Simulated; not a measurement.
CaCd2As2 (space group P-3m1, No. 164): a calculation's input that goes back to an entry of the Crystallography Open Database (an earlier step may have relaxed or displaced it).

```
Ca Cd As
1.0
     4.39100    0.00000    0.00000
    -2.19550    3.80272    0.00000
     0.00000    0.00000    7.18400
Ca Cd As
1 2 2
Direct
  0.00000 0.00000 0.00000
  0.33333 0.66667 0.63310
  0.66667 0.33333 0.36690
  0.33333 0.66667 0.23820
  0.66667 0.33333 0.76180
```

Describe the stacking along c, with columns A (0, 0), B (1/3, 2/3), C (2/3, 1/3) of the hexagonal mesh.

Ca(A) – As(B) – Cd(C) – Cd(B) – As(C) (five layers in 7.18 Å).

As layers alone: BC, the hexagonal close-packed type.

Cd: two tetrahedral sites; Ca: one octahedral site in each hexagonal cell.

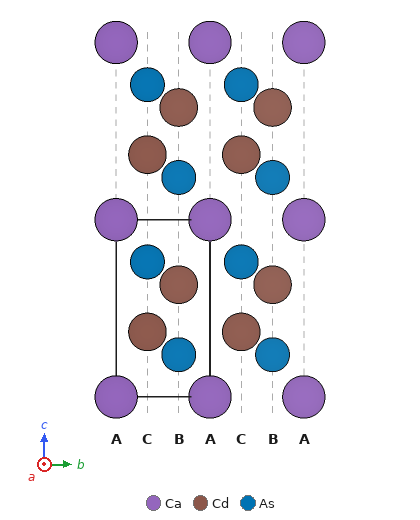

The picture looks along a close-packed row of the hexagonal mesh; c points upwards. The dashed lines mark the three columns A (0, 0), B (1/3, 2/3) and C (2/3, 1/3). The sequence starts with the first layer at or above the cell's origin.

Timing: the calculation behind this (5 atoms in its input) took 77 s of wall time on 2 threads (processor not recorded). The program was a development build.
